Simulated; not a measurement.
System Ba2ZrO4 (space group I4/mmm, No. 139); source of the atomic positions: the end point of a relaxation with the program, DFT PBE, scalar-relativistic, plane waves, PAW.

```yaml
crystal:
  lattice:
    - [4.22207, 0.00000, 0.00000]
    - [0.00000, 4.22207, 0.00000]
    - [0.00000, 0.00000, 13.50813]
  atoms:
    - { symbol: Ba, position: [0.00000, 0.00000, 0.35270] }
    - { symbol: Ba, position: [0.50000, 0.50000, 0.14730] }
    - { symbol: Zr, position: [0.00000, 0.00000, 0.00000] }
    - { symbol: O, position: [0.00000, 0.00000, 0.15755] }
    - { symbol: O, position: [0.50000, 0.50000, 0.34245] }
    - { symbol: O, position: [0.00000, 0.50000, 0.00000] }
    - { symbol: O, position: [0.50000, 0.00000, 0.00000] }
    - { symbol: Ba, position: [0.50000, 0.50000, 0.85270] }
    - { symbol: Ba, position: [0.00000, 0.00000, 0.64730] }
    - { symbol: Zr, position: [0.50000, 0.50000, 0.50000] }
    - { symbol: O, position: [0.50000, 0.50000, 0.65755] }
    - { symbol: O, position: [0.00000, 0.00000, 0.84245] }
    - { symbol: O, position: [0.50000, 0.00000, 0.50000] }
    - { symbol: O, position: [0.00000, 0.50000, 0.50000] }
```

Bonds are taken as O–Zr below 2.4 Å; Ba is left out of the net, as the electropositive filling of the structure; no other contact counts. Simplification: prune 0- and 1-connected atoms, fold 2-connected ones into links.

Derive the underlying net.

The result is a uninodal 4-connected, two-periodic (layers) net: Zr is a 4-connected node. O(4c) becomes part of the edges. O(4e) drops out. It is the sql net, known from the square lattice. The layers lie parallel to (001).

```tsv
node	links	point symbol	coordination sequence
Zr	4	4⁴·6²	4 8 12 16 20 24
```

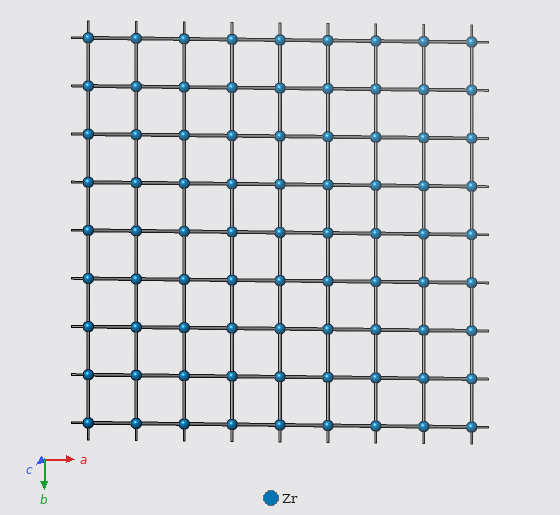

Nodes are coloured by topological kind. One layer is drawn. Edges to nodes outside the piece are drawn as stubs.

Timing: a run of the PBE cell relaxation behind this (7 atoms in its input) needed 29 s (wall time) on 4 threads of Arm Neoverse V2. Launch command: `dft run input.yaml --threads 4 --pin off --max-ram 9216MiB --backend cpu --events-out ev --progress --plain --runs-dir out`. The host was shared, so the time is rough. The program was a development build.
